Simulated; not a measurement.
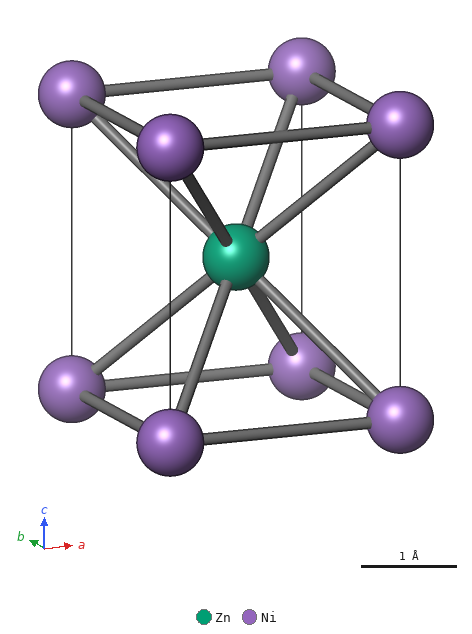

Phonons of crystalline ZnNi, space group P4/mmm (No. 123), at the zone centre. Style: ball-and-stick. Shown: the cell of the calculation, slightly off an axis.

Theory: DFT LDA, scalar-relativistic, plane waves, PAW.

The input:
```yaml
crystal:
  lattice:
    - [2.6322786237, 0.0, 0.0]
    - [0.0, 2.6322786237, 0.0]
    - [0.0, 0.0, 3.1925935139]
  atoms:
    - { symbol: Zn, position: [0.5, 0.5, 0.5] }
    - { symbol: Ni, position: [0.0, 0.0, 0.0] }
basis:
  ecutwfc: 420
kpoints:
  mp_grid: { grid: [16, 16, 14] }
hamiltonian:
  xc: lda
scf:
  occupations: { method: fermi_dirac, width: 0.15 }
output:
  eigenvalues: true
phonons:
  method: dfpt
  eigenvectors: true
```

Run as
```bash
dft run input.yaml --threads 1 --pin off --max-ram 3072MiB --backend cpu --events-out ev --progress --plain --runs-dir out
```

The frequencies depend somewhat on the k-mesh and the smearing.

Question: List the optical modes.

Answer: The calculation's cell holds 2 atoms, so there are 3 optical modes, in 2 levels. The optical modes span E_u + A₂u. No level is unstable.

```tsv
level	symmetry	frequency (cm⁻¹)	activity
1	E_u	230	infrared-active
2	A₂u	276	infrared-active
```

In this calculation the crystal has no gap, so free carriers would screen its infrared response.

The modes drawn as arrows (one member of each degenerate set):

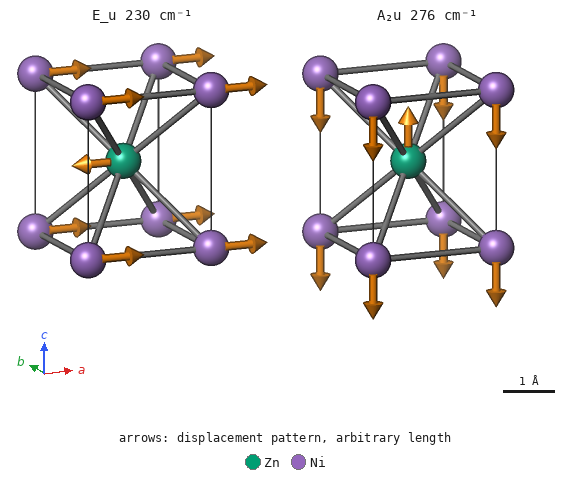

Limits of the set-up: an element that often carries a moment was run without spin polarisation.

Run time: a run of the LDA phonon calculation behind this needed 1.9 min (wall time) on one thread of Arm Neoverse V2, with a peak memory of 1.2 GiB. The host was shared, and the program was a development build.
